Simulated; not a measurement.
## Band-structure calculation of Ga$_{2}$O$_{3}$

The run: band-structure calculation of Ga$_{2}$O$_{3}$ (C2/m, 10 atoms in the cell). Method and program: DFT PBE, spin-orbit coupling, plane waves, PAW.

The structure derives from an entry of the Crystallography Open Database.

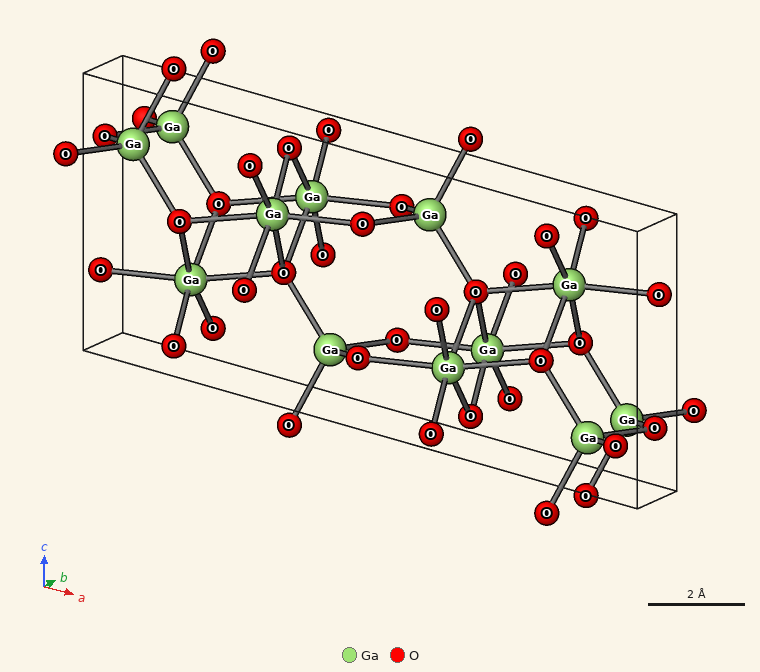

*The input geometry (ball-and-stick view of the cell 2 times as large as that of the calculation, set on its symmetry axes, seen slightly off an axis; bonded neighbours outside the cell are drawn too).*

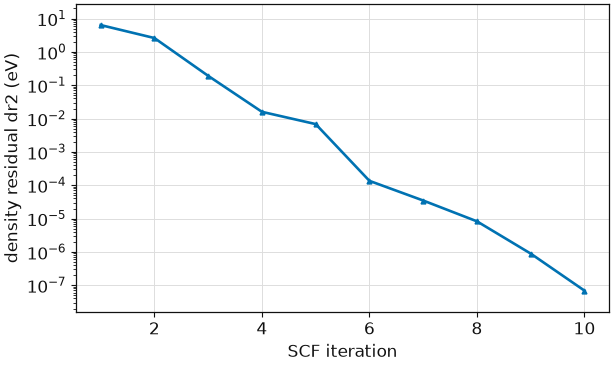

*Convergence of the self-consistent field: density residual dr2 against the SCF iteration.*

The residual falls at every step.

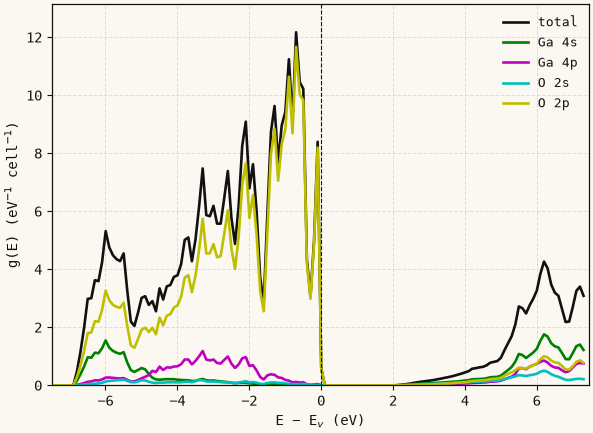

*Density of states (projected on Löwdin-orthogonalised atomic shells), with energies from the valence-band top.*

There is a gap of 2.01 eV on the k-point mesh.

The input that produced these results follows, with the program's output.

The input
```yaml
crystal:
  lattice:
    - [6.2274305564, -1.5417565259, 0.0114918234]
    - [6.2274305564, 1.5417565259, 0.0114918234]
    - [-1.4027229082, 0.0, 5.7076943343]
  atoms:
    - { symbol: Ga, position: [0.0899134339, 0.0899134339, 0.7947233189] }
    - { symbol: Ga, position: [0.9100865661, 0.9100865661, 0.2052766811] }
    - { symbol: Ga, position: [0.6585007295, 0.6585007295, 0.3141978909] }
    - { symbol: Ga, position: [0.3414992705, 0.3414992705, 0.6858021091] }
    - { symbol: O, position: [0.1634883779, 0.1634883779, 0.1092060607] }
    - { symbol: O, position: [0.8365116221, 0.8365116221, 0.8907939393] }
    - { symbol: O, position: [0.1737013131, 0.1737013131, 0.5643594337] }
    - { symbol: O, position: [0.8262986869, 0.8262986869, 0.4356405663] }
    - { symbol: O, position: [0.4960195696, 0.4960195696, 0.2566813629] }
    - { symbol: O, position: [0.5039804304, 0.5039804304, 0.7433186371] }
basis:
  ecutwfc: 420
kpoints:
  mp_grid: { grid: [10, 10, 6] }
  band_path:
    path:
      - [[0.0, 0.0, 0.0], [-0.26623412, 0.26623412, 0.0]]
      - [[-0.73376588, -0.26623412, 0.0], [-0.5, -0.5, 0.0], [0.0, 0.0, 0.0], [-0.5, -0.5, 0.5], [-0.74191434, -0.25808566, 0.5]]
      - [[-0.25808566, 0.25808566, 0.5], [0.0, 0.0, 0.5], [0.0, 0.0, 0.0]]
      - [[-0.5, 0.0, 0.5], [0.0, 0.0, 0.0], [-0.5, 0.0, 0.0]]
    npoints: 10
hamiltonian:
  xc: pbe
scf:
  occupations: { method: gaussian, width: 0.02 }
output:
  forces: true
  stress: true
  eigenvalues: true
  populations: true
  dos: { projected: true, de: 0.02 }
  bader: false
magnetization:
  noncollinear: true
  spin_orbit: true
```

Run as:
```bash
dft run input.yaml --threads 8 --pin off --max-ram 22528MiB --backend cpu --events-out ev --progress --plain --runs-dir out
```

The program's output
```
basis.fft_grid_basis auto: the FFT boxes are laid along the combinations [[1, -1, 0], [0, 1, 0], [0, 0, 1]] of the cell's own vectors, 3.084, 6.415 and 5.878 Å long. The dense box has 24×45×40 points. Along the cell's own vectors, as sized, it would have 45×45×40, 1.88 times as many. Of the 4 symmetry operations that the crystal satisfies within crystal.symmetry.tolerance (time reversal apart; of a slab, those that keep its plane) the dense box along the cell's own vectors carries 4, and the one as laid loses 2 of those. basis.fft_grid_basis: typed keeps the cell's own vectors: state it where this run's energies or levels are differenced outside the engine with another run's, or held beside a run that keeps those vectors.
Engine: dft, x86_64-unknown-linux-gnu
Pseudopotentials: kind: paw_fr
Pseudopotential: Ga, paw_fr, valence charge 13, recommended cutoff 420 eV (normal), Ga.paw#standard-fr
Pseudopotential: O, paw_fr, valence charge 6, recommended cutoff 420 eV (normal), O.paw#standard-fr
Functional definition: PBE
  parameter kappa = 0.804
  parameter beta = 0.06672455060314922
  exchange = pbe_x(kappa = kappa, mu = beta*pi^2/3)
  correlation = pbe_c(beta = beta)
non-collinear run that drives no moment, with spin-orbit: no starting moment large enough to seed its density (crystal.atoms[].spin), no starting occupations that ask for one, no magnetisation constraint and no magnetic field, so the semilocal B_xc is pinned to zero
Crystal: 10 atoms, lattice volume = 109.651 Å³
Basis set: ecut = 420 eV, 2141 PW (Γ), FFT grids on a1−a2, a2, a3, exchange–correlation on 48×90×80 points (8 copies of the dense FFT grid, shifted against one another)
Bands: 108, of which v1, the nominal top of the filled ones, is band 88 counted from 1 (87 counted from 0)
Symmetry: 4 space group operations + 4 with time reversal
Magnetic group: BNS 12.59 (UNI 66), of the structure as read, at distance tolerance 4.8e-5 Å
k-points: 172 of 600
Projection manifold: j_resolved (fully-relativistic pseudo-atomic orbitals)
Non-local potential: Ga, projectors of the file, l = 0: 2, l = 1: 4, l = 2: 6, l = 3: 2
Non-local potential: O, projectors of the file, l = 0: 2, l = 1: 4, l = 2: 2
PAW form: soft (Blöchl's): semilocal exchange-correlation on the pseudo side does not see the compensation charge
PAW one-centre angular grid: Ga, 590 points (default); XC on 64 Gauss nodes
PAW one-centre angular grid: O, 110 points (default); XC on 64 Gauss nodes
Initial density: superposition of atomic densities (chi_scale 0.1, normalization cell, long waves kept (reshape's long-wave potential 0.04 eV rms))
Initial wavefunctions: pseudopotential atomic-orbital guess
Functional: x = pbe(κ = 0.804, μ = 0.2195149727645171), c = pbe(β = 0.06672455060314922)
SCF iter   1: F=—  HF=-18542.668662 eV  |F-HF|=—  |Δ(HF+E_count)|=         —  Δρ=1.08e-1  dr2=6.37e0  dr2_m=0.00e0 (ungated)  ethr=3.10e-3  |M|=0.00e0 ∫|m|=0.00e0 μB  |m|>n=0.0e0 m-floor=0.0e0 τ_xc=0.0e0  β_m=0.30  ⟨swp⟩=5.7  Hψ=39674  notcnv=0  defer=194
preconditioner: auto → Resta (q_TF=auto, 2.630 Å⁻¹)  ε∞=4.2  [insulator: Δε(μ)=2.488 eV  Ē_g=18.505 eV  σ=0.020 eV  W_gap=1.00  n_scr=34 (ndim 8)  ℏωp=33.3 eV  f_vac=0.000  D(μ)=0.00/eV (n_scr^D=0)  ε∞_Penn≈4.2]
spin=Noncollinear: Resta preconditioning applied to the charge; magnetization (m_x, m_y, m_z) channels mix plain (no charge-response kernel on spin).
SCF iter   2: F=—  HF=-18541.322352 eV  |F-HF|=—  |Δ(HF+E_count)|=    1.35e0  Δρ=6.98e-2  dr2=2.60e0  dr2_m=0.00e0 (ungated)  ethr=3.10e-3  |M|=0.00e0 ∫|m|=0.00e0 μB  |m|>n=0.0e0 m-floor=0.0e0 τ_xc=0.0e0  β_m=0.54  ⟨swp⟩=3.0  Hψ=18712  notcnv=0  defer=2270
SCF iter   3: F=—  HF=-18540.456053 eV  |F-HF|=—  |Δ(HF+E_count)|=   8.66e-1  Δρ=1.64e-2  dr2=1.91e-1  dr2_m=0.00e0 (ungated)  ethr=2.95e-3  |M|=0.00e0 ∫|m|=0.00e0 μB  |m|>n=0.0e0 m-floor=0.0e0 τ_xc=0.0e0  β_m=0.60  ⟨swp⟩=2.9  Hψ=15686  notcnv=0  defer=2270
SCF iter   4: F=—  HF=-18540.429000 eV  |F-HF|=—  |Δ(HF+E_count)|=   2.71e-2  Δρ=4.19e-3  dr2=1.59e-2  dr2_m=0.00e0 (ungated)  ethr=2.17e-4  |M|=0.00e0 ∫|m|=0.00e0 μB  |m|>n=0.0e0 m-floor=0.0e0 τ_xc=0.0e0  β_m=0.80  ⟨swp⟩=2.0  Hψ=15828  notcnv=0  defer=2270
SCF iter   5: F=—  HF=-18540.444235 eV  |F-HF|=—  |Δ(HF+E_count)|=   1.52e-2  Δρ=2.92e-3  dr2=6.81e-3  dr2_m=0.00e0 (ungated)  ethr=1.80e-5  |M|=0.00e0 ∫|m|=0.00e0 μB  |m|>n=0.0e0 m-floor=0.0e0 τ_xc=0.0e0  β_m=0.73  ⟨swp⟩=2.0  Hψ=16542  notcnv=0  defer=2270
SCF iter   6: F=—  HF=-18540.443844 eV  |F-HF|=—  |Δ(HF+E_count)|=   3.91e-4  Δρ=3.83e-4  dr2=1.35e-4  dr2_m=0.00e0 (ungated)  ethr=7.74e-6  |M|=0.00e0 ∫|m|=0.00e0 μB  |m|>n=0.0e0 m-floor=0.0e0 τ_xc=0.0e0  β_m=0.86  ⟨swp⟩=2.0  Hψ=16592  notcnv=0  defer=2268
SCF iter   7: F=—  HF=-18540.444130 eV  |F-HF|=—  |Δ(HF+E_count)|=   2.85e-4  Δρ=1.98e-4  dr2=3.47e-5  dr2_m=0.00e0 (ungated)  ethr=1.53e-7  |M|=0.00e0 ∫|m|=0.00e0 μB  |m|>n=0.0e0 m-floor=0.0e0 τ_xc=0.0e0  β_m=0.79  ⟨swp⟩=2.0  Hψ=16042  notcnv=0  defer=2268
SCF iter   8: F=—  HF=-18540.444067 eV  |F-HF|=—  |Δ(HF+E_count)|=   6.26e-5  Δρ=9.21e-5  dr2=8.24e-6  dr2_m=0.00e0 (ungated)  ethr=3.94e-8  |M|=0.00e0 ∫|m|=0.00e0 μB  |m|>n=0.0e0 m-floor=0.0e0 τ_xc=0.0e0  β_m=0.71  ⟨swp⟩=2.0  Hψ=15768  notcnv=0  defer=2268
SCF iter   9: F=—  HF=-18540.444068 eV  |F-HF|=—  |Δ(HF+E_count)|=   7.68e-7  Δρ=2.78e-5  dr2=8.87e-7  dr2_m=0.00e0 (ungated)  ethr=9.36e-9  |M|=0.00e0 ∫|m|=0.00e0 μB  |m|>n=0.0e0 m-floor=0.0e0 τ_xc=0.0e0  β_m=0.86  ⟨swp⟩=2.0  Hψ=14594  notcnv=0  defer=2268
SCF iter  10: F=-18540.444068 eV  HF=-18540.444068 eV  |F-HF|=1.55e-8  |Δ(HF+E_count)|=   6.26e-7  Δρ=8.25e-6  dr2=6.87e-8  dr2_m=0.00e0 (ungated)  ethr=1.14e-10  |M|=0.00e0 ∫|m|=0.00e0 μB  |m|>n=0.0e0 m-floor=0.0e0 τ_xc=0.0e0  ⟨swp⟩=8.9  Hψ=47159  notcnv=0
SCF 1 converged in 10 iterations: F = -18540.444068 eV  dr2 = 6.87e-8
  greatest PAW one-centre occupation: 0.997 electrons in one spin orbital (limit 2), on the Ga atom at site 2 (counted from 0), in its partial waves of l = 2
NSCF: frozen V_eff on 94 k-points
SCF converged after 10 iterations
Magnetization: |M| = 0.0000 μB,  M = (+0.0000, +0.0000, +0.0000) μB
Absolute magnetization: 0.0000 μB (∫|m|)
  site 0: m = (+0.0000, +0.0000, +0.0000) μB, |m| = 0.0000 μB  (R = 0.77 Å)
  site 1: m = (+0.0000, +0.0000, +0.0000) μB, |m| = 0.0000 μB  (R = 0.77 Å)
  site 2: m = (+0.0000, +0.0000, +0.0000) μB, |m| = 0.0000 μB  (R = 0.81 Å)
  site 3: m = (+0.0000, +0.0000, +0.0000) μB, |m| = 0.0000 μB  (R = 0.81 Å)
  site 4: m = (+0.0000, +0.0000, +0.0000) μB, |m| = 0.0000 μB  (R = 0.77 Å)
  site 5: m = (+0.0000, +0.0000, +0.0000) μB, |m| = 0.0000 μB  (R = 0.77 Å)
  site 6: m = (+0.0000, +0.0000, +0.0000) μB, |m| = 0.0000 μB  (R = 0.78 Å)
  site 7: m = (+0.0000, +0.0000, +0.0000) μB, |m| = 0.0000 μB  (R = 0.78 Å)
  site 8: m = (+0.0000, +0.0000, +0.0000) μB, |m| = 0.0000 μB  (R = 0.77 Å)
  site 9: m = (+0.0000, +0.0000, +0.0000) μB, |m| = 0.0000 μB  (R = 0.77 Å)
Free energy (F): -18540.444068 eV
Harris-Foulkes:  -18540.444068 eV  (|F-HF|=1.55e-8)
Internal energy: -18540.444068 eV  (E = F + TS)
E sigma→0 (E₀):  -18540.444068 eV
Fermi energy:    8.563147 eV
--- Per-component energies (eV) ---
  E_band       = -146.442750
  E_kinetic    = 1514.217191
  E_local      = -9271.550703  (includes V_loc(G=0)·N_el)
  E_nonlocal   = 2020.696569
  E_hartree    = 4150.926730
  E_xc         = -710.618312
  E_vxc        = -787.676599  (∫ρ·V_xc dr)
  E_paw        = -8943.059983  (= ΣΔE_a)
  E_vpaw       = -1923.993855  (= ΣTr[D̂ρ^β])
  E_aug_tail   = 0.014301  (compensation charges beyond the density's cutoff)
  E_ewald      = -7301.069861
  E_smearing   = -0.000000  (= −TS)
  E_closure    = 0.000000  (closes the sum)
  Σ components = -18540.444068   (vs F -18540.444068, Δ=0.00e0)
--- Forces (eV/Å), atoms counted from 1 ---
  atom   1  Ga    -0.00103740     0.00000000     0.00107689
  atom   2  Ga     0.00103740    -0.00000000    -0.00107689
  atom   3  Ga    -0.00089508     0.00000000    -0.00327338
  atom   4  Ga     0.00089508    -0.00000000     0.00327338
  atom   5  O     -0.00002868    -0.00000000     0.00088027
  atom   6  O      0.00002868     0.00000000    -0.00088027
  atom   7  O      0.00026320     0.00000000    -0.00009402
  atom   8  O     -0.00026320    -0.00000000     0.00009402
  atom   9  O     -0.00014584     0.00000000     0.00095846
  atom  10  O      0.00014584    -0.00000000    -0.00095846
  max |Σ_I F_I| component: 4.34e-19 eV/Å
--- Stress (GPa, compression-positive) ---
       -0.002350       0.000000      -0.000521
        0.000000      -0.019455      -0.000000
       -0.000520      -0.000000      -0.005966
  P = ⅓ Tr σ = -0.0093 GPa (-0.093 kbar)
--- Band table (eV; the first three rows and the last of 172) ---
  k-point 0: bands = ["-11.0507", "-11.0507", "-10.0036", "-10.0036", "-9.9751", "-9.9751", "-9.8718", "-9.8718", "-9.4275", "-9.4275", "-9.4253", "-9.4253", "-5.6155", "-5.6155", "-5.5860", "-5.5860", "-5.4764", "-5.4764", "-5.4556", "-5.4556", "-5.3836", "-5.3836", "-5.2669", "-5.2669", "-5.2629", "-5.2629", "-5.2145", "-5.2145", "-5.1503", "-5.1503", "-5.1479", "-5.1479", "-5.0652", "-5.0652", "-5.0436", "-5.0436", "-4.9561", "-4.9561", "-4.8937", "-4.8937", "-4.8759", "-4.8759", "-4.8542", "-4.8542", "-4.8306", "-4.8306", "-4.7267", "-4.7267", "-4.6174", "-4.6174", "-4.5709", "-4.5709", "0.7449", "0.7449", "1.7804", "1.7804", "2.8630", "2.8630", "3.5592", "3.5592", "4.1792", "4.1792", "4.9745", "4.9745", "5.1068", "5.1068", "5.4199", "5.4199", "5.6389", "5.6389", "5.6976", "5.6976", "5.9651", "5.9651", "6.0115", "6.0115", "6.5828", "6.5828", "6.8603", "6.8603", "6.9004", "6.9004", "7.0917", "7.0917", "7.2718", "7.2718", "7.5366", "7.5366", "9.5686", "9.5686", "12.9319", "12.9319", "13.8489", "13.8489", "14.0223", "14.0223", "15.1123", "15.1123", "15.9684", "15.9684", "16.5544", "16.5544", "16.7702", "16.7702", "18.5415", "18.5415", "19.5398", "19.5398"]
  k-point 1: bands = ["-11.0041", "-11.0041", "-10.0921", "-10.0921", "-9.9840", "-9.9840", "-9.8253", "-9.8253", "-9.4700", "-9.4700", "-9.3944", "-9.3944", "-5.6162", "-5.6162", "-5.5840", "-5.5840", "-5.4924", "-5.4924", "-5.4471", "-5.4471", "-5.3805", "-5.3805", "-5.3095", "-5.3095", "-5.2526", "-5.2526", "-5.2035", "-5.2035", "-5.1529", "-5.1529", "-5.1386", "-5.1386", "-5.0683", "-5.0683", "-5.0466", "-5.0466", "-4.9610", "-4.9610", "-4.9050", "-4.9050", "-4.8705", "-4.8705", "-4.8611", "-4.8611", "-4.8298", "-4.8298", "-4.7184", "-4.7184", "-4.6690", "-4.6690", "-4.4800", "-4.4800", "0.8610", "0.8610", "1.9198", "1.9198", "2.7302", "2.7302", "3.5787", "3.5787", "4.2299", "4.2299", "4.9755", "4.9755", "5.2095", "5.2095", "5.3685", "5.3685", "5.5848", "5.5848", "5.6328", "5.6328", "5.8795", "5.8795", "5.9697", "5.9697", "6.4592", "6.4592", "6.9072", "6.9072", "6.9160", "6.9160", "6.9246", "6.9246", "7.2364", "7.2364", "7.3194", "7.3194", "10.0666", "10.0666", "13.0590", "13.0590", "13.6978", "13.6978", "14.1179", "14.1179", "14.9571", "14.9571", "16.0965", "16.0965", "16.3447", "16.3447", "16.9595", "16.9595", "18.7814", "18.7814", "19.5669", "19.5669"]
  k-point 2: bands = ["-10.8832", "-10.8832", "-10.2707", "-10.2707", "-9.9957", "-9.9957", "-9.7575", "-9.7575", "-9.5030", "-9.5030", "-9.3920", "-9.3920", "-5.6151", "-5.6151", "-5.5913", "-5.5913", "-5.4937", "-5.4937", "-5.4434", "-5.4434", "-5.3832", "-5.3832", "-5.3608", "-5.3608", "-5.2484", "-5.2484", "-5.1970", "-5.1970", "-5.1532", "-5.1532", "-5.1249", "-5.1249", "-5.0717", "-5.0717", "-5.0601", "-5.0601", "-4.9569", "-4.9569", "-4.9187", "-4.9187", "-4.8874", "-4.8874", "-4.8494", "-4.8494", "-4.8242", "-4.8242", "-4.7413", "-4.7413", "-4.6739", "-4.6739", "-4.3812", "-4.3812", "1.1941", "1.1941", "2.1203", "2.1203", "2.5335", "2.5335", "3.5298", "3.5298", "4.3791", "4.3791", "5.0025", "5.0025", "5.0374", "5.0374", "5.3993", "5.3993", "5.5044", "5.5044", "5.6327", "5.6327", "5.7201", "5.7201", "6.0106", "6.0106", "6.2194", "6.2194", "6.4354", "6.4354", "6.9216", "6.9216", "6.9964", "6.9964", "7.0416", "7.0416", "7.2789", "7.2789", "11.0185", "11.0185", "12.8616", "12.8616", "13.6724", "13.6724", "14.2678", "14.2678", "14.9671", "14.9671", "15.5426", "15.5426", "16.8575", "16.8575", "17.1096", "17.1096", "19.0105", "19.0105", "19.1846", "19.1846"]
  k-point 171: bands = ["-10.6705", "-10.6705", "-10.3069", "-10.3069", "-10.1484", "-10.1484", "-9.8401", "-9.8401", "-9.5550", "-9.5550", "-9.3388", "-9.3388", "-5.6103", "-5.6103", "-5.6065", "-5.6065", "-5.5149", "-5.5149", "-5.4945", "-5.4945", "-5.4242", "-5.4242", "-5.3904", "-5.3904", "-5.2428", "-5.2428", "-5.1991", "-5.1991", "-5.1526", "-5.1526", "-5.1212", "-5.1212", "-5.0813", "-5.0813", "-5.0662", "-5.0662", "-4.9693", "-4.9693", "-4.9617", "-4.9617", "-4.9153", "-4.9153", "-4.8917", "-4.8917", "-4.8489", "-4.8489", "-4.7813", "-4.7813", "-4.3675", "-4.3675", "-4.2274", "-4.2274", "2.0216", "2.0216", "2.2714", "2.2714", "2.4588", "2.4588", "2.9631", "2.9631", "4.0793", "4.0793", "4.5367", "4.5367", "4.7608", "4.7608", "4.9903", "4.9903", "5.2027", "5.2027", "5.4946", "5.4946", "5.7658", "5.7658", "6.3454", "6.3454", "6.6409", "6.6409", "6.8529", "6.8529", "6.9214", "6.9214", "6.9233", "6.9233", "6.9736", "6.9736", "7.5472", "7.5472", "12.3147", "12.3147", "12.5398", "12.5398", "13.3794", "13.3794", "13.6634", "13.6634", "14.3692", "14.3692", "15.0169", "15.0169", "17.0610", "17.0610", "17.4365", "17.4365", "18.9505", "18.9505", "19.2979", "19.2979"]
--- Löwdin populations: 10 sites ---
  site symbol       q [e]
     0     Ga     11.9570
     1     Ga     11.9570
     2     Ga     11.9833
     3     Ga     11.9833
     4      O      6.6527
     5      O      6.6527
     6      O      6.6271
     7      O      6.6271
     8      O      6.6470
     9      O      6.6470
  spilling = 0.003020 (of n_electrons = 88.000000)
```

Key numbers

| quantity | value |
| --- | --- |
| outcome | converged |
| space group (tolerance 0.01 Å) | C2/m (12) |
| electrons treated | 88 |
| free energy | −18540.4441 eV |
| Fermi energy | 8.563 eV |
| gap on the k-point mesh | 2.01 eV |
| gap on the band path | 2.01 eV |
| net moment of the cell | 0.00 μB |
| integrated absolute moment | 0.00 μB |
| pressure | −0.01 GPa |
| largest force (length of the vector) | 0.003 eV/Å |
| hardware | 8 threads of an x86-64 CPU, shared host |
| wall time | 45 s (CPU time 5.6 min) |
| peak memory | 3.6 GiB |
